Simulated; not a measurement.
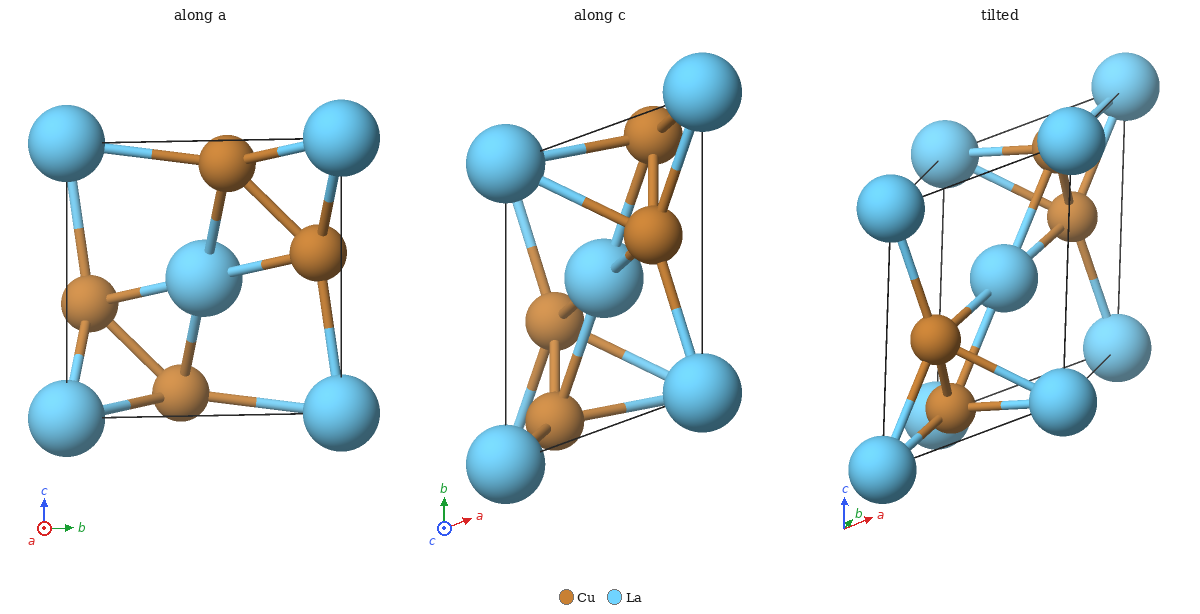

View along the a axis, along the c axis and slightly off an axis, drawn as a ball-and-stick model. The unit cell is drawn as a box. Cell: a = 4.309 Å, b = 5.818 Å, c = 5.818 Å, α = 81.14°, β = 68.26°, γ = 68.26°.

- The solid is LaCu$_{2}$.
- Strictly the space group is Cmmm (No. 65, within 0.01 Å). It is a distorted form of a primitive hexagonal structure, space group P6/mmm (No. 191) within 0.25 Å: AlB₂ type.
- In the cell are 2 La, 4 Cu, which makes 2 formula units.
- The Cu atoms are each bonded to six La and three Cu (about 3.2 Å to La, 2.5 Å to Cu). Each La has twelve Cu at about 3.2 Å.
- The bonds build a three-dimensional framework.

Source of the structure: a structure based on an entry of the Materials Project, with elements exchanged, so it need not be a known form of the compound. Relaxation method: DFT PBE, scalar-relativistic, plane waves, PAW.

Cost: the PBE cell relaxation behind this (6 atoms in its input) needed 13 s (wall time) on 8 threads of Arm Neoverse V2, with a peak memory of 0.99 GiB. The host was shared with other jobs. The program was a development build.
